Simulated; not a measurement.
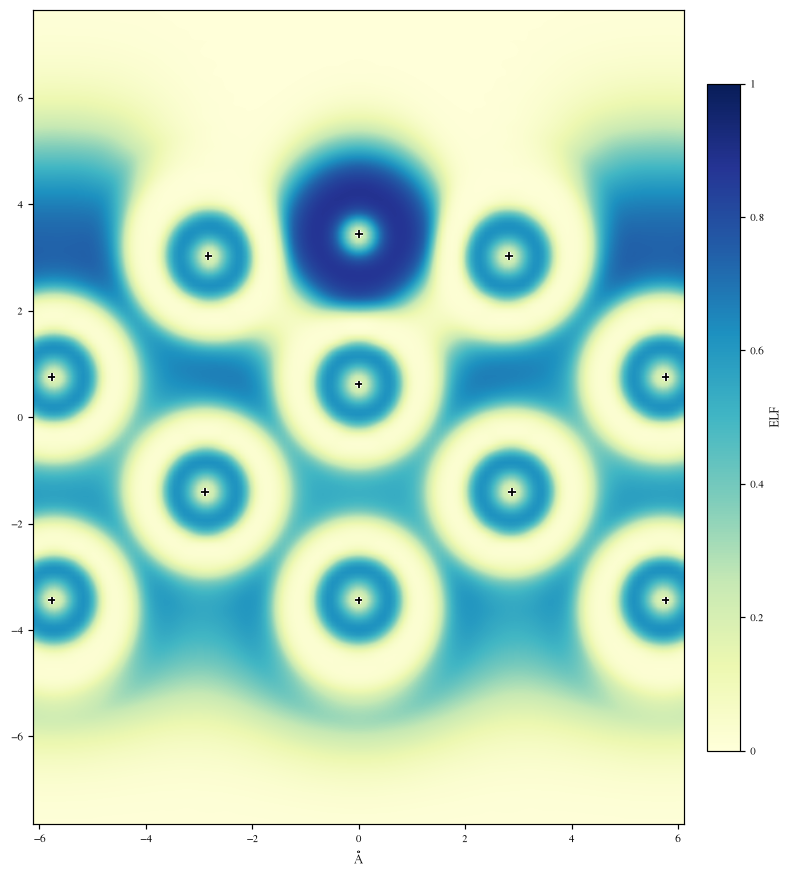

The ELF on a plane through atoms (crosses mark nuclei in the plane).

Computed with DFT PBE+D3(BJ), scalar-relativistic, plane waves, PAW.

Candidates:
A. C, a = 2.46 Å, b = 2.46 Å, c = 3.57 Å, α = 90.00°, β = 90.00°, γ = 120.00°. Space group P6/mmm; a cell that goes back to a database of computed crystals (as listed there, or changed since), not necessarily the ambient phase.
B. Na$_{8}$Cl (slab), a = 8.16 Å, b = 8.16 Å, c = 24.12 Å, α = 90.00°, β = 90.00°, γ = 90.00°. 
C. AgCl (slab), a = 7.79 Å, b = 7.79 Å, c = 21.51 Å, α = 90.00°, β = 90.00°, γ = 90.00°. 

Which system is this?

Answer. Candidate B: Na$_{8}$Cl on the (110) plane of the calculation cell, a cut from vacuum to vacuum, which holds Na and Cl. Na–Cl (2.82 Å): the ELF peaks at about 0.85 in the valence shell of Cl, 0.8 Å from its nucleus, and falls to about 0 next to Na (a closed-shell, largely ionic contact).

Timing: 3 timed runs behind this (inputs of 2 to 24 atoms) took 1.6 s to 5.2 min of wall time each, on 4 threads of AMD EPYC 7B13 (Zen 3) or Intel Xeon Platinum 8488C (Sapphire Rapids). The hosts were shared with other jobs. The program was a development build.
